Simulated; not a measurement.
## Run report: Ru12HN, geometry relaxation (part 1 of 3)

The run: geometry relaxation of Ru12HN (slab, 14 atoms in the cell). Method and program: DFT PBE+D3(BJ), scalar-relativistic, plane waves, PAW, no spin polarisation.

The structure derives from an entry of the Crystallography Open Database. The input holds or restrains some coordinates. Forces given for the steps count only the free coordinates. Figures and captions count atoms from 1; the log counts them from 0 in places.

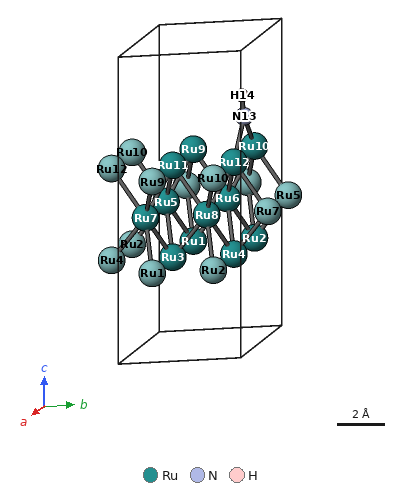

Fig. 1: The input geometry (ball-and-stick view of the cell of the calculation, with the vacuum cut short, seen slightly off an axis; neighbours outside the cell are drawn fainter; atoms are numbered from 1 in the order of the input). An atom can appear more than once, as a periodic image.

Summary

- outcome: converged under the restraints of the input
- electrons treated: 198
- free energy: −70942.6292 eV
- work function, top face: 3.71 eV
- work function, bottom face: 4.90 eV
- Fermi energy: 3.413 eV
- gap on the k-point mesh: none (metallic)
- final volume: 611.70 Å³
- work function (upper face): 3.71 eV
- largest force (length of the vector) at the end, held atoms and coordinates included: 0.417 eV/Å
- hardware: 8 threads of Arm Neoverse V1, 24 GiB of memory available, shared host
- wall time: 5.1 min (CPU time 40 min)
- peak memory: 3.2 GiB

Warnings of the run: the exchange-correlation potential is rough where the density is thin.

The input
```yaml
crystal:
  lattice:
    - [5.3951895541, 0.0, 0.0]
    - [-2.6975947771, 4.6723712121, 0.0]
    - [0.0, 0.0, 24.2658179919]
  atoms:
    - { symbol: Ru, position: [0.1666666667, 0.3333333333, 0.3502869758] }
    - { symbol: Ru, position: [0.1666666667, 0.8333333333, 0.3502869758] }
    - { symbol: Ru, position: [0.6666666667, 0.3333333333, 0.3502869758] }
    - { symbol: Ru, position: [0.6666666667, 0.8333333333, 0.3502869758] }
    - { symbol: Ru, position: [0.3333333333, 0.1666666667, 0.4356255808] }
    - { symbol: Ru, position: [0.3333333333, 0.6666666667, 0.4356255808] }
    - { symbol: Ru, position: [0.8333333333, 0.1666666667, 0.4356255808] }
    - { symbol: Ru, position: [0.8333333333, 0.6666666667, 0.4356255808] }
    - { symbol: Ru, position: [0.1666666667, 0.3333333333, 0.5209643292] }
    - { symbol: Ru, position: [0.1666666667, 0.8333333333, 0.5209643292] }
    - { symbol: Ru, position: [0.6666666667, 0.3333333333, 0.5209643292] }
    - { symbol: Ru, position: [0.6666666667, 0.8333333333, 0.5209643292] }
    - { symbol: "N", position: [0.4166666667, 0.8333333333, 0.5910217244] }
    - { symbol: H, position: [0.4478638101, 0.8235499622, 0.6322319569] }
basis:
  ecutwfc: 420
kpoints:
  mp_grid: { grid: [6, 6, 1] }
hamiltonian:
  xc: pbe
  dispersion: d3bj
scf:
  occupations: { method: gaussian, width: 0.1 }
output:
  forces: true
  eigenvalues: true
  write_density: true
  write_potential: true
  elf: true
  volumetric_format: npy
relax:
  adjacent_minimum: "off"
  f_tol: 0.03
  max_steps: 70
  constraints: [{ sites: [0, 1, 2, 3] }]
efield:
  axis: 3
  dipole_correction: true
```

Command:
```bash
dft run input.yaml --threads 8 --pin off --max-ram 22528MiB --backend cpu --events-out ev --progress --plain --runs-dir out
```

The program's output
```
Engine: dft, aarch64-unknown-linux-gnu
Pseudopotentials: kind: paw
Pseudopotential: Ru, paw, valence charge 16, recommended cutoff 420 eV (normal), Ru.paw
Pseudopotential: N, paw, valence charge 5, recommended cutoff 420 eV (normal), N.paw
Pseudopotential: H, paw, valence charge 1, recommended cutoff 420 eV (normal), H.paw
Functional definition: PBE
  parameter kappa = 0.804
  parameter beta = 0.06672455060314922
  exchange = pbe_x(kappa = kappa, mu = beta*pi^2/3)
  correlation = pbe_c(beta = beta)
Crystal: 14 atoms, lattice volume = 611.701 Å³
Basis set: ecut = 420 eV, 11835 PW (Γ), exchange–correlation on 80×80×360 points (8 copies of the dense FFT grid, shifted against one another)
Bands: 119, of which v1, the nominal top of the filled ones, is band 99 counted from 1 (98 counted from 0)
Symmetry: 1 space group operations
Space group: P1 (ITA 1), of the structure as read, at distance tolerance 8.5e-5 Å
k-points: 20 of 36 (time reversal used)
Non-local potential: Ru, projectors of the file, l = 0: 3, l = 1: 2, l = 2: 2, l = 3: 1
Non-local potential: N, projectors of the file, l = 0: 2, l = 1: 2, l = 2: 1
Non-local potential: H, projectors of the file, l = 0: 2, l = 1: 1
PAW form: soft (Blöchl's): semilocal exchange-correlation on the pseudo side does not see the compensation charge
PAW one-centre angular grid: Ru, 590 points (default); XC on 64 Gauss nodes
PAW one-centre angular grid: N, 110 points (default); XC on 64 Gauss nodes
PAW one-centre angular grid: H, 110 points (default); XC on 64 Gauss nodes
Initial density: superposition of atomic densities (neutral atoms: chi_scale 0, normalization atom), corrected by the library's trained network
Initial wavefunctions: pseudopotential atomic-orbital guess
Functional: x = pbe(κ = 0.804, μ = 0.2195149727645171), c = pbe(β = 0.06672455060314922)
SCF iter   1: F=—  HF=-70941.522378 eV  |F-HF|=—  |Δ(HF+E_count)|=         —  Δρ=1.15e-2  dr2=2.94e0  ethr=1.77e-3  p=0.118 e·Å  D=3.50e-2 V/Å  ΔV_dip=-0.85 eV  dr2_dipole=2.02e-1  V_vac-E_F(+/−)=3.80/4.65 eV  ⟨swp⟩=8.3  Hψ=10330  notcnv=0
efield: sawtooth ramp at fractional position 0.9413 (placed from the atoms, in the widest stretch of the axis that holds none; the zero of the levels goes with the place), width 0.1000; the density the first Hamiltonian is built on has a dipole p = 0.118 e·Å; the dipole correction subtracts the counter field D = 3.50e-2 V/Å, which shifts the + side's vacuum level by -0.85 eV against the − side's; the planar-averaged density in the ramp window peaks in size at 3.8e-6 e/Å³
preconditioner: auto → LDOS  [metal: Δε(μ)=0.032 eV  Ē_g=4.678 eV  σ=0.100 eV  W_gap=0.18  n_scr=106 (ndim 8)  ℏωp=15.2 eV  f_vac=0.650  D(μ)=7.74/eV (n_scr^D=40)  β→1.0]
SCF iter   2: F=—  HF=-70941.510474 eV  |F-HF|=—  |Δ(HF+E_count)|=   1.19e-2  Δρ=1.21e-2  dr2=3.02e0  ethr=1.48e-3  p=0.083 e·Å  D=2.47e-2 V/Å  ΔV_dip=-0.60 eV  dr2_dipole=2.26e-1  V_vac-E_F(+/−)=4.39/4.99 eV  ⟨swp⟩=2.0  Hψ=2905  notcnv=0  defer=212
SCF iter   3: F=—  HF=-70941.371498 eV  |F-HF|=—  |Δ(HF+E_count)|=   1.39e-1  Δρ=2.00e-3  dr2=6.95e-2  ethr=1.48e-3  p=0.108 e·Å  D=3.19e-2 V/Å  ΔV_dip=-0.77 eV  dr2_dipole=6.31e-3  V_vac-E_F(+/−)=4.24/5.02 eV  ⟨swp⟩=2.1  Hψ=2658  notcnv=0  defer=212
SCF iter   4: F=—  HF=-70941.373233 eV  |F-HF|=—  |Δ(HF+E_count)|=   1.74e-3  Δρ=8.39e-4  dr2=1.16e-2  ethr=3.51e-5  p=0.109 e·Å  D=3.21e-2 V/Å  ΔV_dip=-0.78 eV  dr2_dipole=2.00e-4  V_vac-E_F(+/−)=4.31/5.09 eV  ⟨swp⟩=2.0  Hψ=3832  notcnv=0  defer=95
SCF iter   5: F=—  HF=-70941.373866 eV  |F-HF|=—  |Δ(HF+E_count)|=   6.33e-4  Δρ=3.08e-4  dr2=1.10e-3  ethr=5.87e-6  p=0.111 e·Å  D=3.29e-2 V/Å  ΔV_dip=-0.80 eV  dr2_dipole=2.85e-6  V_vac-E_F(+/−)=4.34/5.14 eV  ⟨swp⟩=2.0  Hψ=2762  notcnv=0  defer=95
SCF iter   6: F=—  HF=-70941.374094 eV  |F-HF|=—  |Δ(HF+E_count)|=   2.28e-4  Δρ=1.44e-4  dr2=2.10e-4  ethr=5.58e-7  p=0.112 e·Å  D=3.32e-2 V/Å  ΔV_dip=-0.81 eV  dr2_dipole=4.94e-6  V_vac-E_F(+/−)=4.34/5.15 eV  ⟨swp⟩=2.0  Hψ=3216  notcnv=0  defer=95
SCF iter   7: F=—  HF=-70941.374143 eV  |F-HF|=—  |Δ(HF+E_count)|=   4.94e-5  Δρ=7.32e-5  dr2=6.67e-5  ethr=1.06e-7  p=0.113 e·Å  D=3.34e-2 V/Å  ΔV_dip=-0.81 eV  dr2_dipole=6.64e-8  V_vac-E_F(+/−)=4.34/5.15 eV  ⟨swp⟩=2.3  Hψ=3037  notcnv=0  defer=95
SCF iter   8: F=-70941.374143 eV  HF=-70941.374146 eV  |F-HF|=3.04e-6  |Δ(HF+E_count)|=   2.45e-6  Δρ=1.94e-5  dr2=6.18e-6  ethr=1.14e-8  p=0.113 e·Å  D=3.35e-2 V/Å  ΔV_dip=-0.81 eV  dr2_dipole=1.47e-6  V_vac-E_F(+/−)=4.34/5.16 eV  ⟨swp⟩=22.9  Hψ=24523  notcnv=0
SCF 1 converged in 8 iterations: F = -70941.374143 eV  dr2 = 6.18e-6
  greatest PAW one-centre occupation: 0.998 electrons in one spin orbital (limit 2), on the Ru atom at site 8 (counted from 0), in its partial waves of l = 0
relax step   1: F+E_penalty+E_count = -70941.37414287 eV  Δ(F+E_penalty+E_count) = +0.000e0 eV  max|allowed force component| = 3.362e0 eV/Å  Δτ_max = 0.0000 Å  (8 SCF iters, dr2 threshold 2.25e-5 eV, accepted)
Initial density: handed on by an earlier stage of this run
Initial wavefunctions: those handed on with the density
iter 1 solved again at ethr=2.06e-4 eV; its pass at ethr=3.10e-3 eV (dr2=4.08e-1 eV) is discarded
SCF iter   1: F=—  HF=-70941.937146 eV  |F-HF|=—  |Δ(HF+E_count)|=         —  Δρ=9.46e-3  dr2=4.15e-1  ethr=2.06e-4  p=0.113 e·Å  D=3.35e-2 V/Å  ΔV_dip=-0.81 eV  dr2_dipole=3.25e-2  V_vac-E_F(+/−)=4.30/5.11 eV  ⟨swp⟩=1.9  Hψ=8676  notcnv=0  defer=117
efield: sawtooth ramp at fractional position 0.9413 (handed on by an earlier solve), width 0.1000; the density the first Hamiltonian is built on has a dipole p = 0.113 e·Å; the dipole correction subtracts the counter field D = 3.35e-2 V/Å, which shifts the + side's vacuum level by -0.81 eV against the − side's; the planar-averaged density in the ramp window peaks in size at 3.6e-6 e/Å³
preconditioner: auto → LDOS  [metal: Δε(μ)=0.014 eV  Ē_g=4.745 eV  σ=0.100 eV  W_gap=0.08  n_scr=106 (ndim 8)  ℏωp=15.2 eV  f_vac=0.653  D(μ)=8.97/eV (n_scr^D=54)  β→1.0]
SCF iter   2: F=—  HF=-70941.887090 eV  |F-HF|=—  |Δ(HF+E_count)|=   5.01e-2  Δρ=3.85e-3  dr2=1.68e-1  ethr=2.06e-4  p=0.170 e·Å  D=5.03e-2 V/Å  ΔV_dip=-1.22 eV  dr2_dipole=1.47e-2  V_vac-E_F(+/−)=3.91/5.13 eV  ⟨swp⟩=3.0  Hψ=3749  notcnv=0  defer=117
SCF iter   3: F=—  HF=-70941.878198 eV  |F-HF|=—  |Δ(HF+E_count)|=   8.89e-3  Δρ=2.34e-3  dr2=5.94e-2  ethr=8.48e-5  p=0.157 e·Å  D=4.64e-2 V/Å  ΔV_dip=-1.13 eV  dr2_dipole=5.81e-4  V_vac-E_F(+/−)=4.00/5.13 eV  ⟨swp⟩=2.0  Hψ=3847  notcnv=0  defer=117
SCF iter   4: F=—  HF=-70941.870446 eV  |F-HF|=—  |Δ(HF+E_count)|=   7.75e-3  Δρ=6.57e-4  dr2=3.12e-3  ethr=3.00e-5  p=0.159 e·Å  D=4.70e-2 V/Å  ΔV_dip=-1.14 eV  dr2_dipole=8.60e-6  V_vac-E_F(+/−)=3.99/5.13 eV  ⟨swp⟩=2.0  Hψ=3708  notcnv=0  defer=127
SCF iter   5: F=—  HF=-70941.870229 eV  |F-HF|=—  |Δ(HF+E_count)|=   2.17e-4  Δρ=2.55e-4  dr2=8.12e-4  ethr=1.57e-6  p=0.161 e·Å  D=4.76e-2 V/Å  ΔV_dip=-1.16 eV  dr2_dipole=8.35e-5  V_vac-E_F(+/−)=3.98/5.13 eV  ⟨swp⟩=3.1  Hψ=4037  notcnv=0  defer=127
SCF iter   6: F=-70941.870213 eV  HF=-70941.870271 eV  |F-HF|=5.77e-5  |Δ(HF+E_count)|=   4.14e-5  Δρ=9.36e-5  dr2=9.92e-5  ethr=5.05e-8  p=0.162 e·Å  D=4.79e-2 V/Å  ΔV_dip=-1.16 eV  dr2_dipole=3.08e-6  V_vac-E_F(+/−)=3.97/5.13 eV  ⟨swp⟩=23.6  Hψ=27424  notcnv=0
SCF 2 converged in 6 iterations: F = -70941.870213 eV  dr2 = 9.92e-5
[... from here on the iterations of each SCF are left out, up to the last one ...]
relax step   2: F+E_penalty+E_count = -70941.87021285 eV  Δ(F+E_penalty+E_count) = -4.961e-1 eV  max|allowed force component| = 5.602e-1 eV/Å  Δτ_max = 0.1972 Å  (6 SCF iters, dr2 threshold 1.00e-4 eV, accepted)
efield: sawtooth ramp at fractional position 0.9413 (handed on by an earlier solve), width 0.1000; the density the first Hamiltonian is built on has a dipole p = 0.162 e·Å; the dipole correction subtracts the counter field D = 4.79e-2 V/Å, which shifts the + side's vacuum level by -1.16 eV against the − side's; the planar-averaged density in the ramp window peaks in size at 3.4e-6 e/Å³
preconditioner: auto → LDOS  [metal: Δε(μ)=0.016 eV  Ē_g=4.782 eV  σ=0.100 eV  W_gap=0.09  n_scr=106 (ndim 8)  ℏωp=15.2 eV  f_vac=0.653  D(μ)=9.35/eV (n_scr^D=54)  β→1.0]
SCF 3 converged in 6 iterations: F = -70941.910064 eV  dr2 = 1.74e-5
relax step   3: F+E_penalty+E_count = -70941.91006383 eV  Δ(F+E_penalty+E_count) = -3.985e-2 eV  max|allowed force component| = 3.257e-1 eV/Å  Δτ_max = 0.0878 Å  (6 SCF iters, dr2 threshold 1.96e-5 eV, accepted)
efield: sawtooth ramp at fractional position 0.9413 (handed on by an earlier solve), width 0.1000; the density the first Hamiltonian is built on has a dipole p = 0.172 e·Å; the dipole correction subtracts the counter field D = 5.08e-2 V/Å, which shifts the + side's vacuum level by -1.23 eV against the − side's; the planar-averaged density in the ramp window peaks in size at 3.2e-6 e/Å³
preconditioner: auto → LDOS  [metal: Δε(μ)=0.010 eV  Ē_g=4.773 eV  σ=0.100 eV  W_gap=0.06  n_scr=106 (ndim 8)  ℏωp=15.2 eV  f_vac=0.653  D(μ)=9.84/eV (n_scr^D=66)  β→1.0]
SCF 4 converged in 7 iterations: F = -70941.999880 eV  dr2 = 1.49e-6
relax step   4: F+E_penalty+E_count = -70941.99987968 eV  Δ(F+E_penalty+E_count) = -8.982e-2 eV  max|allowed force component| = 6.238e-1 eV/Å  Δτ_max = 0.1628 Å  (7 SCF iters, dr2 threshold 6.63e-6 eV, accepted)
efield: sawtooth ramp at fractional position 0.9413 (handed on by an earlier solve), width 0.1000; the density the first Hamiltonian is built on has a dipole p = 0.173 e·Å; the dipole correction subtracts the counter field D = 5.12e-2 V/Å, which shifts the + side's vacuum level by -1.24 eV against the − side's; the planar-averaged density in the ramp window peaks in size at 3.1e-6 e/Å³
preconditioner: auto → LDOS  [metal: Δε(μ)=0.019 eV  Ē_g=4.799 eV  σ=0.100 eV  W_gap=0.11  n_scr=106 (ndim 8)  ℏωp=15.2 eV  f_vac=0.654  D(μ)=11.71/eV (n_scr^D=68)  β→1.0]
SCF 5 converged in 5 iterations: F = -70942.210623 eV  dr2 = 8.08e-5
relax step   5: F+E_penalty+E_count = -70942.21062281 eV  Δ(F+E_penalty+E_count) = -2.107e-1 eV  max|allowed force component| = 1.047e0 eV/Å  Δτ_max = 0.1924 Å  (5 SCF iters, dr2 threshold 1.00e-4 eV, accepted)
efield: sawtooth ramp at fractional position 0.9413 (handed on by an earlier solve), width 0.1000; the density the first Hamiltonian is built on has a dipole p = 0.170 e·Å; the dipole correction subtracts the counter field D = 5.03e-2 V/Å, which shifts the + side's vacuum level by -1.22 eV against the − side's; the planar-averaged density in the ramp window peaks in size at 2.9e-6 e/Å³
preconditioner: auto → LDOS  [metal: Δε(μ)=0.015 eV  Ē_g=4.805 eV  σ=0.100 eV  W_gap=0.08  n_scr=106 (ndim 8)  ℏωp=15.2 eV  f_vac=0.654  D(μ)=13.87/eV (n_scr^D=80)  β→1.0]
SCF 6 converged in 5 iterations: F = -70942.442542 eV  dr2 = 6.00e-5
relax step   6: F+E_penalty+E_count = -70942.44254243 eV  Δ(F+E_penalty+E_count) = -2.319e-1 eV  max|allowed force component| = 7.392e-1 eV/Å  Δτ_max = 0.1950 Å  (5 SCF iters, dr2 threshold 1.00e-4 eV, accepted)
efield: sawtooth ramp at fractional position 0.9413 (handed on by an earlier solve), width 0.1000; the density the first Hamiltonian is built on has a dipole p = 0.163 e·Å; the dipole correction subtracts the counter field D = 4.83e-2 V/Å, which shifts the + side's vacuum level by -1.17 eV against the − side's; the planar-averaged density in the ramp window peaks in size at 3.6e-6 e/Å³
preconditioner: auto → LDOS  [metal: Δε(μ)=0.020 eV  Ē_g=4.838 eV  σ=0.100 eV  W_gap=0.11  n_scr=106 (ndim 8)  ℏωp=15.2 eV  f_vac=0.655  D(μ)=14.20/eV (n_scr^D=80)  β→1.0]
SCF 7 converged in 6 iterations: F = -70942.575829 eV  dr2 = 5.16e-5
relax step   7: F+E_penalty+E_count = -70942.57582931 eV  Δ(F+E_penalty+E_count) = -1.333e-1 eV  max|allowed force component| = 3.367e-1 eV/Å  Δτ_max = 0.2000 Å  (6 SCF iters, dr2 threshold 1.00e-4 eV, accepted)
efield: sawtooth ramp at fractional position 0.9413 (handed on by an earlier solve), width 0.1000; the density the first Hamiltonian is built on has a dipole p = 0.165 e·Å; the dipole correction subtracts the counter field D = 4.89e-2 V/Å, which shifts the + side's vacuum level by -1.19 eV against the − side's; the planar-averaged density in the ramp window peaks in size at 3.2e-6 e/Å³
preconditioner: auto → LDOS  [metal: Δε(μ)=0.069 eV  Ē_g=4.847 eV  σ=0.100 eV  W_gap=0.37  n_scr=106 (ndim 8)  ℏωp=15.2 eV  f_vac=0.655  D(μ)=11.88/eV (n_scr^D=80)  β→1.0]
SCF 8 converged in 6 iterations: F = -70942.608667 eV  dr2 = 9.12e-6
relax step   8: F+E_penalty+E_count = -70942.60866708 eV  Δ(F+E_penalty+E_count) = -3.284e-2 eV  max|allowed force component| = 4.065e-1 eV/Å  Δτ_max = 0.1984 Å  (6 SCF iters, dr2 threshold 2.35e-5 eV, accepted)
efield: sawtooth ramp at fractional position 0.9413 (handed on by an earlier solve), width 0.1000; the density the first Hamiltonian is built on has a dipole p = 0.165 e·Å; the dipole correction subtracts the counter field D = 4.88e-2 V/Å, which shifts the + side's vacuum level by -1.18 eV against the − side's; the planar-averaged density in the ramp window peaks in size at 3.6e-6 e/Å³
preconditioner: auto → LDOS  [metal: Δε(μ)=0.048 eV  Ē_g=4.838 eV  σ=0.100 eV  W_gap=0.26  n_scr=106 (ndim 8)  ℏωp=15.2 eV  f_vac=0.655  D(μ)=12.65/eV (n_scr^D=80)  β→1.0]
SCF 9 converged in 5 iterations: F = -70942.628890 eV  dr2 = 3.11e-6
relax step   9: F+E_penalty+E_count = -70942.62888967 eV  Δ(F+E_penalty+E_count) = -2.022e-2 eV  max|allowed force component| = 1.463e-1 eV/Å  Δτ_max = 0.0401 Å  (5 SCF iters, dr2 threshold 3.43e-5 eV, accepted)
efield: sawtooth ramp at fractional position 0.9413 (handed on by an earlier solve), width 0.1000; the density the first Hamiltonian is built on has a dipole p = 0.166 e·Å; the dipole correction subtracts the counter field D = 4.91e-2 V/Å, which shifts the + side's vacuum level by -1.19 eV against the − side's; the planar-averaged density in the ramp window peaks in size at 3.7e-6 e/Å³
preconditioner: auto → LDOS  [metal: Δε(μ)=0.043 eV  Ē_g=4.835 eV  σ=0.100 eV  W_gap=0.24  n_scr=106 (ndim 8)  ℏωp=15.2 eV  f_vac=0.655  D(μ)=12.81/eV (n_scr^D=80)  β→1.0]
SCF 10 converged in 4 iterations: F = -70942.629240 eV  dr2 = 1.77e-6
  Residual-converged pass: ⟨swp⟩=1.0  Hψ=2460  notcnv=0  max |occ|·‖R‖ = 7.0e-9 eV (tolerance 1.0e-8 eV)  dr2=1.77e-6  dr2_onsite=6.15e-8  max |Δocc| = 4.5e-11
relax step  10: F+E_penalty+E_count = -70942.62924038 eV  Δ(F+E_penalty+E_count) = -3.507e-4 eV  max|allowed force component| = 2.098e-2 eV/Å  Δτ_max = 0.0088 Å  (4 SCF iters, dr2 threshold 2.77e-6 eV, accepted)
iter 1 solved again at ethr=8.94e-10 eV; its pass at ethr=3.10e-3 eV (dr2=1.77e-6 eV) is discarded
SCF iter   1: F=—  HF=-70942.629225 eV  |F-HF|=—  |Δ(HF+E_count)|=         —  Δρ=1.30e-5  dr2=1.77e-6  ethr=8.94e-10  p=0.166 e·Å  D=4.92e-2 V/Å  ΔV_dip=-1.19 eV  dr2_dipole=8.88e-9  V_vac-E_F(+/−)=3.71/4.90 eV  ⟨swp⟩=1.0  Hψ=5640  notcnv=0
efield: sawtooth ramp at fractional position 0.9413 (handed on by an earlier solve), width 0.1000; the density the first Hamiltonian is built on has a dipole p = 0.166 e·Å; the dipole correction subtracts the counter field D = 4.92e-2 V/Å, which shifts the + side's vacuum level by -1.19 eV against the − side's; the planar-averaged density in the ramp window peaks in size at 3.7e-6 e/Å³
preconditioner: auto → LDOS  [metal: Δε(μ)=0.043 eV  Ē_g=4.835 eV  σ=0.100 eV  W_gap=0.24  n_scr=106 (ndim 8)  ℏωp=15.2 eV  f_vac=0.655  D(μ)=12.80/eV (n_scr^D=80)  β→1.0]
SCF iter   2: F=—  HF=-70942.629242 eV  |F-HF|=—  |Δ(HF+E_count)|=   1.74e-5  Δρ=1.71e-5  dr2=3.91e-6  ethr=8.94e-10  p=0.166 e·Å  D=4.92e-2 V/Å  ΔV_dip=-1.19 eV  dr2_dipole=2.32e-8  V_vac-E_F(+/−)=3.71/4.90 eV  ⟨swp⟩=3.0  Hψ=4189  notcnv=0
SCF iter   3: F=-70942.629241 eV  HF=-70942.629241 eV  |F-HF|=2.13e-8  |Δ(HF+E_count)|=   6.25e-7  Δρ=2.54e-6  dr2=7.10e-8  ethr=5.05e-11  p=0.166 e·Å  D=4.92e-2 V/Å  ΔV_dip=-1.19 eV  dr2_dipole=6.98e-12  V_vac-E_F(+/−)=3.71/4.90 eV  ⟨swp⟩=11.9  Hψ=21313  notcnv=0
SCF 11 converged in 3 iterations: F = -70942.629241 eV  dr2 = 7.10e-8
relax step  11: F+E_penalty+E_count = -70942.62924144 eV  Δ(F+E_penalty+E_count) = -1.063e-6 eV  max|allowed force component| = 2.097e-2 eV/Å  Δτ_max = 0.0000 Å  (3 SCF iters, accepted)
```
